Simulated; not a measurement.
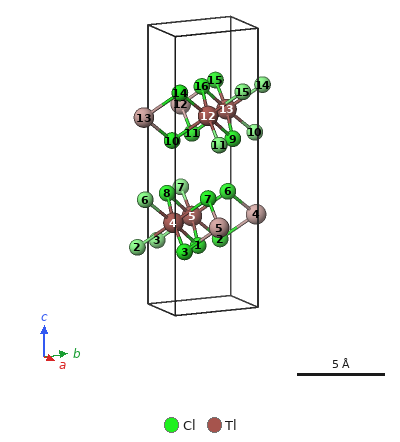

Fig. 1: The structure (ball-and-stick view of the cell of the calculation, with the vacuum cut short, seen slightly off an axis; neighbours outside the cell are drawn fainter; atoms are numbered from 1 in the order of the input). Near neighbours in the crystal (not all of them lie inside the picture): Cl has 2 Tl at 2.61 Å; Tl has 6 Cl at 2.61 Å.

TlCl$_{3}$: single-point calculation

System: TlCl$_{3}$ (slab, 16 atoms in the cell).
Method: DFT PBEsol, scalar-relativistic, plane waves, PAW, no spin polarisation.

The structure derives from a Materials Project entry. It belongs to a series of runs on one base structure; here: (0 0 1) slab cut from the bulk. Figures and captions count atoms from 1; the log counts them from 0 in places.

**The input**
```yaml
crystal:
  lattice:
    - [6.6392762378, 0.0, 0.0]
    - [-3.3103317186, 5.7551449048, 0.0]
    - [0.0, 0.0, 24.2881996994]
  atoms:
    - { symbol: Cl, position: [0.4562401033, 0.4562401033, 0.3087919275] }
    - { symbol: Cl, position: [0.1723158456, 0.8153697379, 0.3092054375] }
    - { symbol: Cl, position: [0.8153697379, 0.1723158456, 0.3092054375] }
    - { symbol: Tl, position: [0.4818902174, 0.148504807, 0.3704017256] }
    - { symbol: Tl, position: [0.148504807, 0.4818902174, 0.3704017256] }
    - { symbol: Cl, position: [0.4580791788, 0.8150252864, 0.4315980136] }
    - { symbol: Cl, position: [0.8150252864, 0.4580791788, 0.4315980136] }
    - { symbol: Cl, position: [0.1741549211, 0.1741549211, 0.4320115237] }
    - { symbol: Cl, position: [0.7714376155, 0.7714376155, 0.5679884763] }
    - { symbol: Cl, position: [0.4875133577, 0.1305672501, 0.5684019864] }
    - { symbol: Cl, position: [0.1305672501, 0.4875133577, 0.5684019864] }
    - { symbol: Tl, position: [0.7970877296, 0.4637023191, 0.6295982744] }
    - { symbol: Tl, position: [0.4637023191, 0.7970877296, 0.6295982744] }
    - { symbol: Cl, position: [0.773276691, 0.1302227986, 0.6907945625] }
    - { symbol: Cl, position: [0.1302227986, 0.773276691, 0.6907945625] }
    - { symbol: Cl, position: [0.4893524333, 0.4893524333, 0.6912080725] }
basis:
  ecutwfc: 420
kpoints:
  mp_grid: { grid: [5, 5, 1] }
hamiltonian:
  xc: pbesol
scf:
  occupations: { method: gaussian, width: 0.05 }
output:
  forces: true
  eigenvalues: true
  write_density: true
  write_potential: true
  elf: true
  volumetric_format: npy
efield:
  axis: 3
  dipole_correction: true
  ramp_width: 0.04
```

Machine: 4 threads of Arm Neoverse V2, 24 GiB of memory available, shared host.

Launch command:
```bash
dft run input.yaml --threads 4 --pin off --max-ram 10240MiB --backend cpu --events-out ev --progress --plain --runs-dir out
```

**The program's output**
```
Engine: dft, aarch64-unknown-linux-gnu
Pseudopotentials: kind: paw
Pseudopotential: Cl, paw, valence charge 7, recommended cutoff 420 eV (normal), Cl.paw
Pseudopotential: Tl, paw, valence charge 13, recommended cutoff 420 eV (normal), Tl.paw
Functional definition: PBEsol
  exchange = pbesol_x
  correlation = pbesol_c
Crystal: 16 atoms, lattice volume = 928.052 Å³
Basis set: ecut = 420 eV, 18081 PW (Γ), exchange–correlation on 90×90×360 points (8 copies of the dense FFT grid, shifted against one another)
Bands: 84, of which v1, the nominal top of the filled ones, is band 68 counted from 1 (67 counted from 0)
Symmetry: 2 space group operations
k-points: 9 of 25 (time reversal used)
Non-local potential: Cl, projectors of the file, l = 0: 2, l = 1: 2, l = 2: 2
Non-local potential: Tl, projectors of the file, l = 0: 2, l = 1: 2, l = 2: 2, l = 3: 1
PAW form: soft (Blöchl's): semilocal exchange-correlation on the pseudo side does not see the compensation charge
PAW frozen core: Cl, regenerated for the run's functional, and the local potential with it (the file was generated under x = pbe(κ = 0.804, μ = 0.2195149727645171), c = pbe(β = 0.06672455060314922))
PAW frozen core: Tl, regenerated for the run's functional, and the local potential with it (the file was generated under x = pbe(κ = 0.804, μ = 0.2195149727645171), c = pbe(β = 0.06672455060314922))
PAW one-centre angular grid: Cl, 110 points (default); XC on 64 Gauss nodes
PAW one-centre angular grid: Tl, 590 points (default); XC on 64 Gauss nodes
Initial density: superposition of atomic densities (neutral atoms: chi_scale 0, normalization atom), corrected by the library's trained network
Initial wavefunctions: pseudopotential atomic-orbital guess
Functional: x = pbesol(κ = 0.804, μ = 0.12345679012345678), c = pbesol(β = 0.046)
SCF iter   1: F=—  HF=-57923.148036 eV  |F-HF|=—  |Δ(HF+E_count)|=         —  Δρ=2.68e-3  dr2=1.00e-1  ethr=1.77e-3  p=-0.000 e·Å  D=-2.85e-12 V/Å  ΔV_dip=0.00 eV  dr2_dipole=1.41e-11  V_vac-E_F(+/−)=6.89/6.89 eV  ⟨swp⟩=6.4  Hψ=3291  notcnv=0  defer=29
efield: sawtooth ramp at fractional position 0.9800 (placed from the atoms, in the widest stretch of the axis that holds none; the zero of the levels goes with the place), width 0.0400; the density the first Hamiltonian is built on has a dipole p = -0.000 e·Å; the dipole correction subtracts the counter field D = -2.85e-12 V/Å, which shifts the + side's vacuum level by +0.00 eV against the − side's; the planar-averaged density in the ramp window peaks in size at 9.8e-6 e/Å³
preconditioner: auto → Resta (q_TF=auto, 1.981 Å⁻¹)  ε∞=2.3  [insulator: Δε(μ)=2.401 eV  Ē_g=12.296 eV  σ=0.050 eV  W_gap=1.00  n_scr=122 (ndim 8)  ℏωp=14.2 eV  f_vac=0.511  D(μ)=0.00/eV (n_scr^D=0)  ε∞_Penn≈2.3  vacuum switching on, ρ_ref=1.1e-2 e/Å³]
SCF iter   2: F=—  HF=-57923.124800 eV  |F-HF|=—  |Δ(HF+E_count)|=   2.32e-2  Δρ=8.99e-4  dr2=6.93e-3  ethr=7.37e-5  p=0.000 e·Å  D=6.98e-8 V/Å  ΔV_dip=-0.00 eV  dr2_dipole=3.74e-10  V_vac-E_F(+/−)=6.88/6.88 eV  ⟨swp⟩=2.0  Hψ=1521  notcnv=0  defer=95
SCF iter   3: F=—  HF=-57923.123972 eV  |F-HF|=—  |Δ(HF+E_count)|=   8.28e-4  Δρ=2.85e-4  dr2=9.51e-4  ethr=5.10e-6  p=0.000 e·Å  D=3.92e-6 V/Å  ΔV_dip=-0.00 eV  dr2_dipole=9.00e-10  V_vac-E_F(+/−)=6.88/6.88 eV  ⟨swp⟩=2.4  Hψ=1292  notcnv=0  defer=95
SCF iter   4: F=—  HF=-57923.124151 eV  |F-HF|=—  |Δ(HF+E_count)|=   1.78e-4  Δρ=1.32e-4  dr2=3.62e-4  ethr=7.00e-7  p=-0.000 e·Å  D=-2.23e-6 V/Å  ΔV_dip=0.00 eV  dr2_dipole=7.12e-10  V_vac-E_F(+/−)=6.86/6.86 eV  ⟨swp⟩=2.0  Hψ=867  notcnv=0  defer=95
SCF iter   5: F=—  HF=-57923.124153 eV  |F-HF|=—  |Δ(HF+E_count)|=   2.97e-6  Δρ=4.46e-5  dr2=2.55e-5  ethr=2.66e-7  p=0.000 e·Å  D=8.51e-7 V/Å  ΔV_dip=-0.00 eV  dr2_dipole=4.21e-11  V_vac-E_F(+/−)=6.86/6.86 eV  ⟨swp⟩=2.0  Hψ=850  notcnv=0  defer=95
SCF iter   6: F=—  HF=-57923.123904 eV  |F-HF|=—  |Δ(HF+E_count)|=   2.50e-4  Δρ=1.03e-5  dr2=1.15e-6  ethr=1.88e-8  p=0.000 e·Å  D=3.46e-8 V/Å  ΔV_dip=-0.00 eV  dr2_dipole=1.23e-12  V_vac-E_F(+/−)=6.86/6.86 eV  ⟨swp⟩=2.0  Hψ=922  notcnv=0  defer=95
SCF iter   7: F=—  HF=-57923.123905 eV  |F-HF|=—  |Δ(HF+E_count)|=   1.54e-6  Δρ=3.96e-6  dr2=2.44e-7  ethr=8.49e-10  p=0.000 e·Å  D=4.47e-7 V/Å  ΔV_dip=-0.00 eV  dr2_dipole=2.40e-11  V_vac-E_F(+/−)=6.86/6.86 eV  ⟨swp⟩=2.1  Hψ=1255  notcnv=0  defer=95
SCF iter   8: F=-57923.123905 eV  HF=-57923.123905 eV  |F-HF|=7.64e-10  |Δ(HF+E_count)|=   6.67e-9  Δρ=1.21e-6  dr2=1.74e-8  ethr=7.35e-11  p=-0.000 e·Å  D=-2.50e-7 V/Å  ΔV_dip=0.00 eV  dr2_dipole=6.61e-12  V_vac-E_F(+/−)=6.86/6.86 eV  ⟨swp⟩=19.8  Hψ=6494  notcnv=0
SCF 1 converged in 8 iterations: F = -57923.123905 eV  dr2 = 1.74e-8
  greatest PAW one-centre occupation: 0.973 electrons in one spin orbital (limit 2), on the Tl atom at site 4 (counted from 0), in its partial waves of l = 2
WARN: The output density's exchange-correlation potential varies sharply where the density is thin. Do not read a vacuum level from v_tot or v_xc, or from such a field of the output density. On a cell that repeats whose density bears no net charge and no dipole along the vacuum's axis use v_es (v_loc + v_h of the components); under efield.dipole_correction with no amplitude use v_es + v_field, which holds any external_charges[].barrier, or the levels of the report's work_function block, which leave it out; under a non-zero efield.amplitude the vacuum is tilted and has no level; on a cell that repeats and bears such a dipole with no correction it is tilted too, and efield.dipole_correction with no amplitude gives each side of its ramp a level where efield: is served; in a cell that repeats whose density bears a net charge (total_charge, or a fill off its count) it is curved and has none; of a slab under crystal.periodic whose density bears no net charge use v_es, which has a level on each side, short of where the two are joined; of another it falls or rises all the way out and has none; of a slab beside external_charges read slab_vacuum_level instead, which it has where they leave it neutral. The grid or the basis barely resolves most such structure, and the values can differ between equally converged runs; as a rule a tighter scf.convergence.dr2_threshold does not remove it. Where the density itself ripples (under the LDA too) a higher basis.ecutwfc lessens it. The files hold the spikes' plane waves up to the density's cutoff. Files: v_tot_of_output_density and the like, and their columns of v_z.tsv (output.write_potential); v_xc_of_output_density and the like, and their columns of v_comp_z.tsv (output.write_potential_components). Measured: with its Gaussian average of σ = 0.25 Å subtracted twice, the exchange-correlation potential is over 0.1 eV at 108 of the grid points where the equally averaged density (valence and model cores) is under 1e-3 e/Å³, and 0.177 eV at the most among them, at an averaged density of 9.3e-4 e/Å³. The input density's (outcome.potential() and, of a run that writes arrays, v_tot and v_xc) is over 0.1 eV, so measured, at 104 points of its own thin density, 0.179 eV at the most. See output.write_potential in the manual, Limitations
SCF converged after 8 iterations
Free energy (F): -57923.123905 eV
Harris-Foulkes:  -57923.123905 eV  (|F-HF|=7.64e-10)
Internal energy: -57923.123905 eV  (E = F + TS)
E sigma→0 (E₀):  -57923.123905 eV
Fermi energy:    -2.101293 eV
Dipole field:    D = 0.000001 V/Å  (p = 0.000007 e·Å, saw-weighted, corrected)
Work function:   Φ+ = 6.8596 eV   Φ− = 6.8596 eV
Levels:          The Fermi level and band energies are counted from a zero that moves with the ramp; work functions are not
--- Per-component energies (eV) ---
  E_band       = -1243.478501
  E_kinetic    = 3277.278762
  E_local      = -56720.971585  (includes V_loc(G=0)·N_el)
  E_nonlocal   = 1631.866371
  E_hartree    = 26841.344767
  E_xc         = -2162.862426
  E_vxc        = -1996.209468  (∫ρ·V_xc dr)
  E_paw        = -47807.809705  (= ΣΔE_a)
  E_vpaw       = -1118.133084  (= ΣTr[D̂ρ^β])
  E_aug_tail   = 0.001270  (compensation charges beyond the density's cutoff)
  E_efield     = 0.000000  (sawtooth field / dipole correction)
  E_vefield    = 0.000000  (∫n·V_field dr)
  E_ewald      = 17016.934396
  E_core_change = 1.094245  (= ΣΔE_core)
  E_smearing   = -0.000000  (= −TS)
  E_closure    = -0.000000  (closes the sum)
  Σ components = -57923.123905   (vs F -57923.123905, Δ=0.00e0)
--- Forces (eV/Å), atoms counted from 1 ---
  atom   1  Cl     0.00003096     0.00005352     0.00454964
  atom   2  Cl     0.00378672    -0.00166393    -0.00159416
  atom   3  Cl    -0.00333040     0.00245283    -0.00159416
  atom   4  Tl     0.00049496    -0.00113760    -0.00176606
  atom   5  Tl    -0.00123289    -0.00013816    -0.00176606
  atom   6  Cl     0.00016600     0.00002571     0.00045083
  atom   7  Cl    -0.00006048     0.00015671     0.00045083
  atom   8  Cl     0.00036925     0.00063837    -0.00110842
  atom   9  Cl    -0.00036855    -0.00063716     0.00110526
  atom  10  Cl    -0.00016638    -0.00002582    -0.00045237
  atom  11  Cl     0.00006057    -0.00015710    -0.00045237
  atom  12  Tl     0.00123333     0.00013735     0.00177162
  atom  13  Tl    -0.00049587     0.00113757     0.00177162
  atom  14  Cl    -0.00378716     0.00166347     0.00159233
  atom  15  Cl     0.00333022    -0.00245343     0.00159233
  atom  16  Cl    -0.00003035    -0.00005247    -0.00455239
  max |Σ_I F_I| component: 1.52e-6 eV/Å
--- Band table (eV; the first three rows and the last of 9) ---
  k-point 0: bands = ["-16.9823", "-16.9439", "-16.4086", "-16.4058", "-16.4050", "-16.4040", "-16.3351", "-16.3330", "-16.3320", "-16.3319", "-16.3228", "-16.2759", "-12.8499", "-12.8497", "-12.8484", "-12.8481", "-12.8191", "-12.8162", "-12.7723", "-12.7723", "-12.7720", "-12.7719", "-12.7421", "-12.7420", "-12.7416", "-12.7414", "-12.6917", "-12.6916", "-12.4395", "-12.4390", "-12.4382", "-12.4377", "-8.7356", "-8.7342", "-7.7881", "-7.6871", "-5.8568", "-5.8538", "-5.6911", "-5.6898", "-5.6760", "-5.6550", "-5.1315", "-5.1032", "-5.0598", "-5.0566", "-4.4856", "-4.3495", "-4.2763", "-4.1672", "-3.9280", "-3.8061", "-3.7983", "-3.7739", "-3.7574", "-3.7038", "-3.6941", "-3.6904", "-3.6794", "-3.6258", "-3.5363", "-3.5024", "-3.4991", "-3.4900", "-3.3546", "-3.3536", "-3.3321", "-3.3221", "-0.8805", "-0.5871", "-0.3710", "-0.3638", "2.9971", "3.0463", "4.3695", "4.4811", "4.4829", "4.4969", "4.5701", "4.5846", "4.6073", "4.6079", "4.7461", "4.7570"]
  k-point 1: bands = ["-16.9282", "-16.8920", "-16.4454", "-16.4387", "-16.4297", "-16.4208", "-16.3630", "-16.3565", "-16.3478", "-16.3336", "-16.2794", "-16.2538", "-12.9061", "-12.9037", "-12.8536", "-12.8514", "-12.8197", "-12.8173", "-12.7956", "-12.7954", "-12.7913", "-12.7912", "-12.7202", "-12.7196", "-12.7115", "-12.7114", "-12.6863", "-12.6856", "-12.4549", "-12.4487", "-12.4022", "-12.3992", "-8.6603", "-8.6358", "-7.8362", "-7.7642", "-5.9246", "-5.8866", "-5.7189", "-5.6563", "-5.5843", "-5.5218", "-5.1539", "-5.1065", "-4.9156", "-4.8901", "-4.4709", "-4.3946", "-4.1793", "-4.1316", "-4.0144", "-3.9103", "-3.8585", "-3.8207", "-3.7864", "-3.7264", "-3.7096", "-3.7041", "-3.6606", "-3.6204", "-3.5971", "-3.5637", "-3.5275", "-3.4648", "-3.4198", "-3.4186", "-3.3823", "-3.3433", "-0.6930", "-0.5084", "-0.4325", "-0.3436", "3.3298", "3.3557", "4.0750", "4.1844", "4.2219", "4.4005", "4.4943", "4.5762", "4.6290", "4.7560", "4.8364", "4.9018"]
  k-point 2: bands = ["-16.7973", "-16.7703", "-16.5539", "-16.5371", "-16.4639", "-16.4526", "-16.3981", "-16.3905", "-16.3280", "-16.3095", "-16.2595", "-16.2440", "-12.9734", "-12.9718", "-12.8453", "-12.8415", "-12.8328", "-12.8318", "-12.8204", "-12.8193", "-12.7926", "-12.7916", "-12.7167", "-12.7157", "-12.6832", "-12.6830", "-12.6714", "-12.6712", "-12.4847", "-12.4774", "-12.3555", "-12.3498", "-8.4664", "-8.4357", "-7.9682", "-7.9500", "-6.0171", "-5.9421", "-5.5314", "-5.4857", "-5.3947", "-5.2988", "-5.1920", "-5.1107", "-4.9864", "-4.9298", "-4.4290", "-4.4057", "-4.2706", "-4.2454", "-4.1219", "-4.0220", "-3.9294", "-3.8759", "-3.7893", "-3.7657", "-3.7103", "-3.6788", "-3.6473", "-3.6050", "-3.5879", "-3.5089", "-3.4973", "-3.4777", "-3.4610", "-3.4202", "-3.4072", "-3.3931", "-0.5562", "-0.4654", "-0.4234", "-0.3600", "3.5988", "3.7932", "3.8858", "3.9676", "4.0399", "4.1912", "4.4732", "4.6095", "4.7964", "5.0386", "5.1431", "5.3076"]
  k-point 8: bands = ["-16.7990", "-16.7667", "-16.5473", "-16.5409", "-16.4712", "-16.4514", "-16.4007", "-16.3884", "-16.3343", "-16.3040", "-16.2552", "-16.2453", "-12.9740", "-12.9716", "-12.8462", "-12.8417", "-12.8326", "-12.8325", "-12.8207", "-12.8193", "-12.7926", "-12.7908", "-12.7162", "-12.7155", "-12.6828", "-12.6825", "-12.6717", "-12.6715", "-12.4861", "-12.4759", "-12.3570", "-12.3491", "-8.4566", "-8.4494", "-7.9612", "-7.9509", "-6.0205", "-5.9376", "-5.5361", "-5.4876", "-5.3854", "-5.2825", "-5.2311", "-5.0946", "-4.9774", "-4.9304", "-4.4268", "-4.4090", "-4.2907", "-4.2483", "-4.0978", "-4.0146", "-3.9525", "-3.8355", "-3.8217", "-3.7817", "-3.7135", "-3.6580", "-3.6332", "-3.6069", "-3.5652", "-3.5227", "-3.5174", "-3.4671", "-3.4655", "-3.4379", "-3.4116", "-3.3854", "-0.5358", "-0.4637", "-0.4089", "-0.3883", "3.6019", "3.7860", "3.9099", "3.9508", "4.0385", "4.2250", "4.4090", "4.6596", "4.7937", "5.0601", "5.1381", "5.3258"]
```

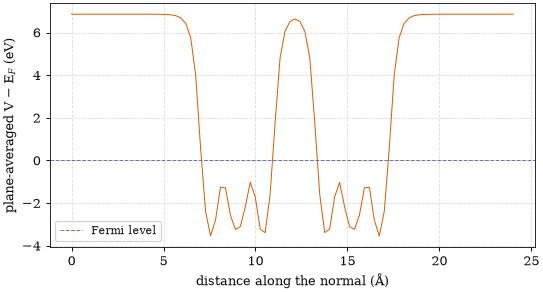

Fig. 2: Plane average of the electrostatic potential energy of an electron across the cell, from the Fermi level. The vacuum level lies 6.86 eV above the Fermi level.

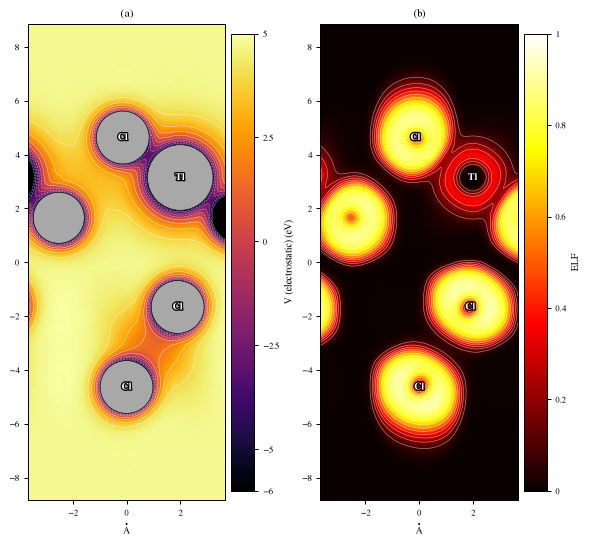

Fig. 3: (a) electrostatic potential (local pseudopotential plus Hartree) felt by an electron; (b) electron localisation function on the (100) plane of the calculation cell, a cut from vacuum to vacuum. Grey discs, where drawn, cover atomic cores. Atoms in the plane: Cl and Tl. Tl–Cl (2.61 Å): the ELF peaks at about 0.85 in the valence shell of Cl, 0.7 Å from its nucleus, and drops to about 0.20 between the two atoms. The fields are those of the smooth PAW valence density.

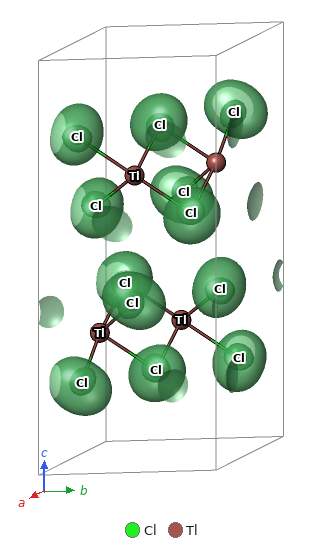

Fig. 4: Isosurface of the electron localisation function at 0.8 (green), seen slightly off an axis. Core shells and regions of very low density are left out. Sticks mark near contacts. Counts are for one cell; the picture repeats the cell along the surface. Profiles from the grid: Tl–Cl (2.61 Å): the ELF peaks at about 0.85 in the valence shell of Cl, 0.7 Å from its nucleus, and drops to about 0.20 between the two atoms.

**Results in brief**

```json
{"quantity": "outcome", "value": "converged"}
{"quantity": "electrons treated", "value": "136"}
{"quantity": "free energy", "value": "−57923.1239 eV"}
{"quantity": "vacuum level above the Fermi level, top face", "value": "6.86 eV"}
{"quantity": "vacuum level above the Fermi level, bottom face", "value": "6.86 eV"}
{"quantity": "Fermi energy", "value": "−2.101 eV"}
{"quantity": "gap on the k-point mesh", "value": "2.44 eV"}
{"quantity": "vacuum level above the Fermi level (upper face)", "value": "6.86 eV"}
{"quantity": "largest force (length of the vector)", "value": "0.005 eV/Å"}
{"quantity": "wall time", "value": "20 s (CPU time 78 s)"}
{"quantity": "peak memory", "value": "2 GiB"}
```

**Remarks**

The program warns: the exchange-correlation potential is rough where the density is thin. Spin–orbit coupling is left out, which matters for Tl.
